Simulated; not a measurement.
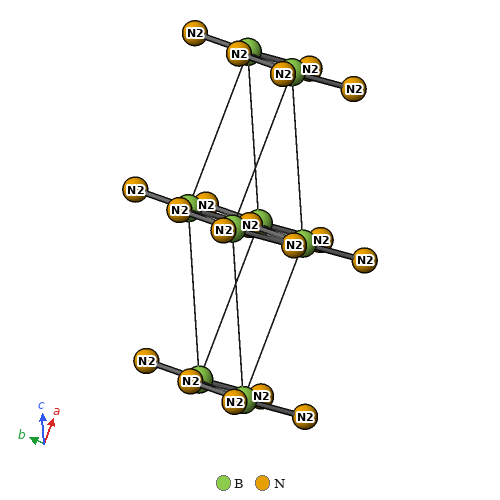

The system is BN (Fmm2, No. 42; 2 atoms in the cell); the picture shows the reference structure. 
- The energy is mapped over volume and the cell's shape.
- Coordinates scanned: (1) volume per atom; (2) stretch along a over the lengths across it, relative to the relaxed cell.
- Relaxed at each point: the atoms inside the fixed cell.
- Grid: 5 × 5 points.
- Points are written as (first, second).
- All energies are given in meV/atom relative to the lowest grid point.
- Computed with an electronic-structure code, DFT PBE+D3(BJ), scalar-relativistic, plane waves, PAW. Settings: cutoff 520 eV, k-mesh 12×12×12, gaussian smearing 0.05 eV, no spin polarisation.

Its coordinates:

```yaml
crystal:
  lattice:
    - [0.00000, 3.33789, 2.16839]
    - [1.25358, 0.00000, 2.16839]
    - [1.25358, 3.33789, 0.00000]
  atoms:
    - { symbol: B, position: [0.00010, 0.00010, 0.99990] }
    - { symbol: N, position: [0.66660, 0.66660, 0.33340] }
```

The input of one point:

```yaml
crystal:
  lattice:
    - [0.0, 3.3378892254, 2.1683893515]
    - [1.2535755126, 0.0, 2.1683893515]
    - [1.2535755126, 3.3378892254, 0.0]
  atoms:
    - { symbol: B, position: [0.0001022582, 0.0001022582, 0.9998977418] }
    - { symbol: "N", position: [0.6665977318, 0.6665977318, 0.3334022682] }
basis:
  ecutwfc: 520.0
kpoints:
  mp_grid: { grid: [12, 12, 12] }
hamiltonian:
  xc: pbe
  pseudopotentials: { kind: paw, paw: { folder: soft_1 } }
  dispersion: d3bj
scf:
  occupations: { method: gaussian, width: 0.05 }
output:
  forces: true
  stress: true
  eigenvalues: true
relax:
  adjacent_minimum: "off"
  f_tol: 0.01
  max_steps: 30
```

Range: volume per atom from 8.35 to 9.80 Å³; stretch along a over the lengths across it, relative to the relaxed cell from 0.923 to 1.083.

Predict the map.

Answer. The lowest grid point is at (9.07 Å³, 1.000). No other kind of well shows on this grid. The highest grid point, (8.35 Å³, 0.923), lies 174 meV/atom above the lowest. Round the minimum the valley is somewhat tilted: raising volume per atom shifts the best value of the second coordinate downwards (coupling k₁₂/√(k₁₁k₂₂) about 0.4). The gap on the k-mesh is 3.7 eV at the lowest point and runs from 3.2 to 3.7 eV over the map.

```
second ↓, first →  8.35  8.71  9.07  9.44  9.80
            1.083    75    61    70    99   143
            1.041    44    19    18    38    75
            1.000    49    12     0    10    39
            0.961    92    42    18    18    37
            0.923   174   110    75    64    72
```

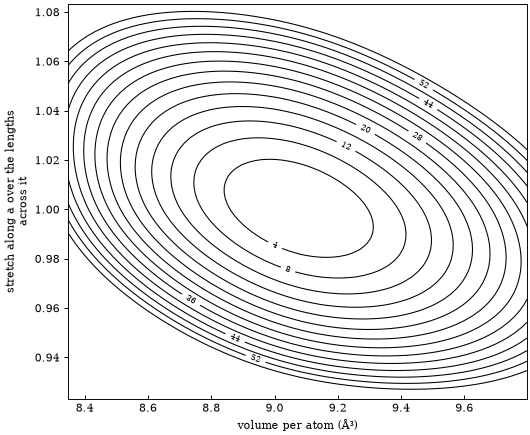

Drawn: contour lines labelled in meV/atom (none above 56). Between grid points the surface is interpolated.

Each point was launched as `dft run input.yaml --threads 1 --pin off --max-ram 2048MiB --backend cpu --events-out ev --progress --plain --runs-dir out`. Time for the 25 points that were run: 4.5 min on 1 thread of AMD EPYC 9R45 96-Core Processor (Zen 5), on a shared host.
